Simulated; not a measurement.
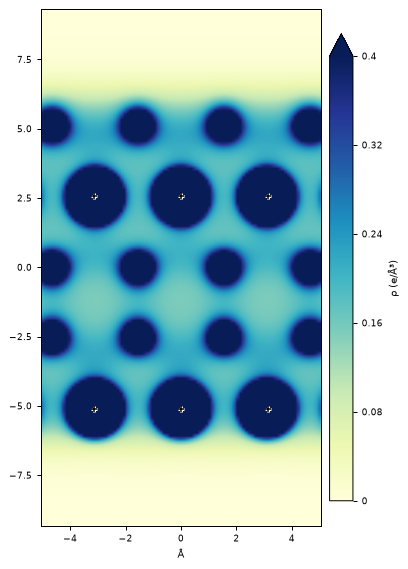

The valence pseudo-density on a plane through atoms (crosses mark nuclei in the plane).

These are results of Kohn-Sham DFT of a periodic cell, PBE, built-in PAW, not measurements.

Candidates:
A. Hf (slab), a = 3.14 Å, b = 3.14 Å, c = 25.25 Å, α = 90.00°, β = 90.00°, γ = 120.00°. Not relaxed (largest force 0.7 eV/Å).
B. TiO₂, a = 3.86 Å, b = 3.86 Å, c = 9.51 Å, α = 90.00°, β = 90.00°, γ = 90.00°. Space group I4₁/amd; computed pressure about −3 GPa in this cell.
C. ZrO₂, a = 13.00 Å, b = 3.90 Å, c = 6.91 Å, α = 90.00°, β = 107.11°, γ = 90.00°. Space group C2/m; a cell that goes back to a database of computed crystals (as listed there, or changed since), not necessarily the ambient phase; not relaxed (largest force 0.4 eV/Å); computed pressure about 15 GPa in this cell.

### Which candidate gave the map?

Candidate A: Hf on the (010) plane of the calculation cell, a cut from vacuum to vacuum, which holds Hf. Hf–Hf (3.14 Å): the density is about 0.2 e/Å³ at the midpoint.

Wall-clock times: PBE single point (2 runs, 5 to 12 atoms), 7.3 to 10 s each on 4 threads of Arm Neoverse V2; PBE relaxation (6 atoms), 12 s on 2 threads of Arm Neoverse V1. The times give a sense of scale, and aren't a controlled comparison. The hosts were shared, so the times are rough. The program was a development build.
